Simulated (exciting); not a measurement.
## Energy of LaSe along an even scaling of the cell

System: LaSe (Fm-3m, 2 atoms in the cell).
Method: Kohn-Sham DFT of a periodic cell, PBE, all-electron LAPW+lo, shipped species files, no spin polarisation (exciting sodium).

The 7 runs differ only in the geometry, by an even scaling of the cell at fixed fractional positions. The structure derives from an entry of the Crystallography Open Database.

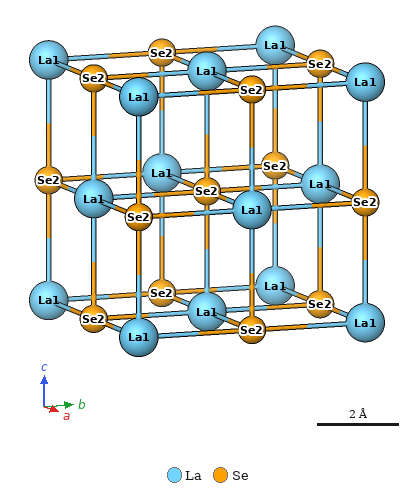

Figure 1. The structure of run 4 (ball-and-stick view of the cell 4 times as large as that of the calculation, set on its symmetry axes, seen slightly off an axis; atoms are numbered from 1 in the order of the input).

**Input of run 4**
```
<input>
  <title>LaSe</title>
  <structure speciespath="./" tshift="false">
    <crystal scale="1">
      <basevect>0.000000000000 5.725870157616 5.725870157616</basevect>
      <basevect>5.725870157616 0.000000000000 5.725870157616</basevect>
      <basevect>5.725870157616 5.725870157616 0.000000000000</basevect>
    </crystal>
    <species speciesfile="La.xml" rmt="2.3">
      <atom coord="0.000000000000 0.000000000000 0.000000000000"/>
    </species>
    <species speciesfile="Se.xml" rmt="2">
      <atom coord="0.500000000000 0.500000000000 0.500000000000"/>
    </species>
  </structure>
  <groundstate do="fromscratch" ngridk="8 8 8" rgkmax="9" gmaxvr="14" lmaxapw="10" lmaxmat="10" lmaxvr="8" xctype="GGA_PBE" stype="Fermi Dirac" swidth="0.00183747" nempty="16" ValenceRelativity="iora*" epsengy="1e-05" epspot="1e-05" maxscl="60" tforce="true" outputlevel="normal"/>
</input>
```

Command:
```bash
OMP_NUM_THREADS=1 exciting_smp
```

Lattice vectors (Å) and fractional positions of run 4:
```
   0.000000    3.030000    3.030000
   3.030000    0.000000    3.030000
   3.030000    3.030000    0.000000
La  0.000000  0.000000  0.000000
Se  0.500000  0.500000  0.500000
```

Run 2 has the same physical settings and fractional positions; its lattice vectors (Å) are:
```
   0.000000    2.989049    2.989049
   2.989049    0.000000    2.989049
   2.989049    2.989049    0.000000
```

**Results, with one run withheld**

```csv
run,volume per atom (Å³),"free energy per atom, from the lowest run given (meV)"
1,26.149,48.09
2,26.705,?
3,27.262,14.52
4,27.818,3.35
5,28.374,0.00
6,28.931,1.31
7,29.487,6.92
```

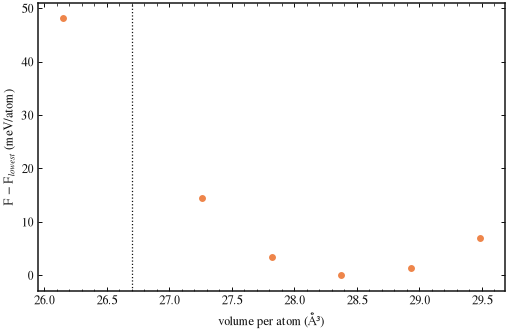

Figure 2. Free energy per atom of the runs given; the dotted line marks run 2.

What should run 2 give?

A cubic polynomial in V^(−2/3) (the Birch–Murnaghan form), fitted to the 6 runs given, misses them by at most 0.92 meV per atom. With x = V^(−2/3) − 0.10853 Å⁻², it reads F = 2.5569 + 3893.8 x + 1.2305e+06 x² − 3.4721e+07 x³ (meV per atom). At run 2 it gives 28.63 meV per atom, and the run itself gives 26.95. The fit has its minimum at 28.554 Å³ per atom, where V d²F/dV² gives 79.2 GPa: the bulk modulus at this level, since symmetry fixes the shape and the positions.

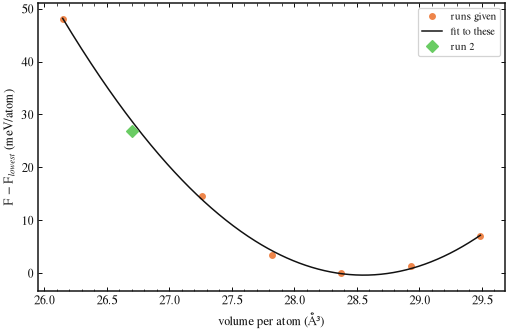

Figure 3. The fit and the withheld run.

**Some lines of the output (run 2)**
```
[...]
 Absolute change in total energy   (target) :  0.778723E-03  ( 0.100000E-04)
 Total energy                               :    -10928.04358008
 Fermi energy                               :         0.37903312
 DOS at Fermi energy (states/Ha/cell)       :        38.56923930
 Absolute change in total energy   (target) :  0.751584E-04  ( 0.100000E-04)
 Total energy                               :    -10928.04358376
 Fermi energy                               :         0.37903313
 DOS at Fermi energy (states/Ha/cell)       :        38.56928643
 Absolute change in total energy   (target) :  0.367747E-05  ( 0.100000E-04)
 Total energy                               :    -10928.04358148
 DOS at Fermi energy (states/Ha/cell)       :        38.56927643
 Absolute change in total energy   (target) :  0.227934E-05  ( 0.100000E-04)
 Total energy                               :    -10928.04358113
 DOS at Fermi energy (states/Ha/cell)       :        38.56927865
```

Wall time of the runs with 2 atoms in the input: PBE single point, 3.7 min; PBE equation of state (6 runs), 3.3 to 4.6 min each. They ran on one thread of Arm Neoverse V1. Each time covers all that its run computed. The hosts were shared with other jobs.
